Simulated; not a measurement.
System: Li₄NCl, space group R-3m (No. 166).

Starting cell:
```
CELL_PARAMETERS angstrom
1.80617 1.04279 6.54672
-1.80617 1.04279 6.54672
0.00000 -2.08559 6.54672
ATOMIC_POSITIONS crystal
Li 0.90313 0.90313 0.90313
Li 0.09687 0.09687 0.09687
Li 0.65480 0.65480 0.65480
Li 0.34520 0.34520 0.34520
N 0.00000 0.00000 0.00000
Cl 0.50000 0.50000 0.50000
```

Calculation: Born effective charges by linear response at the zone centre, in units of the proton charge, Cartesian axes of the given cell; DFT, PBEsol, plane waves, PAW. Level: PBEsol, no spin polarisation.

periodic directions 3; potentials PAW; wave cutoff 420 eV; k mesh 8×8×8.

What does the calculation give for the mean Born effective charge of each atom? The cases: Li 1; Li 2; Li 3; Li 4; N; Cl.

The largest in size is that of N, −2.31 e, and the charges add up to 0.00 e. N is the most anisotropic: its diagonal components run from −2.60 to −1.74 e.

```csv
atom,mean Born effective charge (e),Born charge xx (e),Born charge zz (e)
Li 1,1.04,1.001,1.117
Li 2,1.04,1.001,1.117
Li 3,0.74,0.865,0.496
Li 4,0.74,0.865,0.496
N,-2.31,-2.595,-1.744
Cl,-1.25,-1.138,-1.483
```

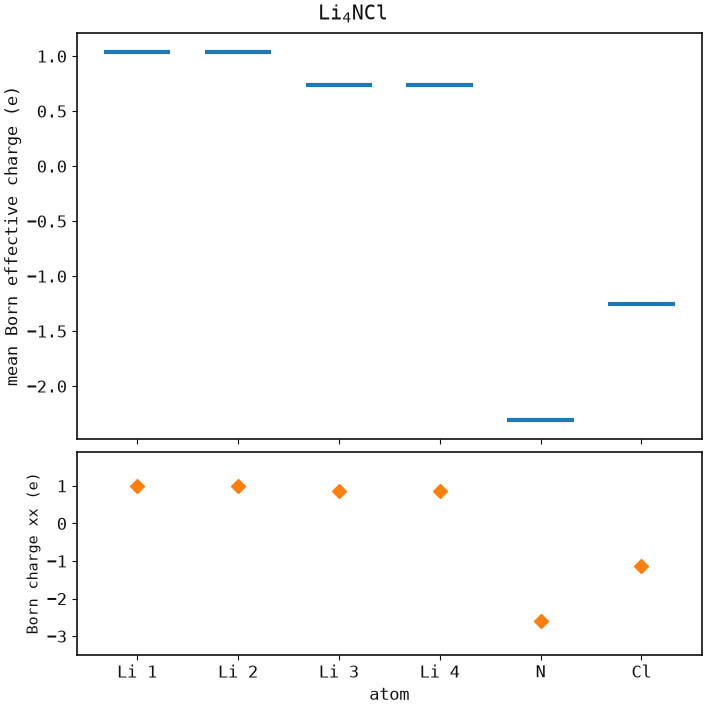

Time and hardware: the PBEsol phonon run behind this took 1.8 min of wall time on 4 threads of Arm Neoverse V1, with a peak memory of 1.2 GiB. Command: `dft run input.yaml --threads 4 --pin off --max-ram 5529MiB --backend cpu --events-out ev --progress --plain --runs-dir out`. The host was shared, so the time is rough. The program was a development build.
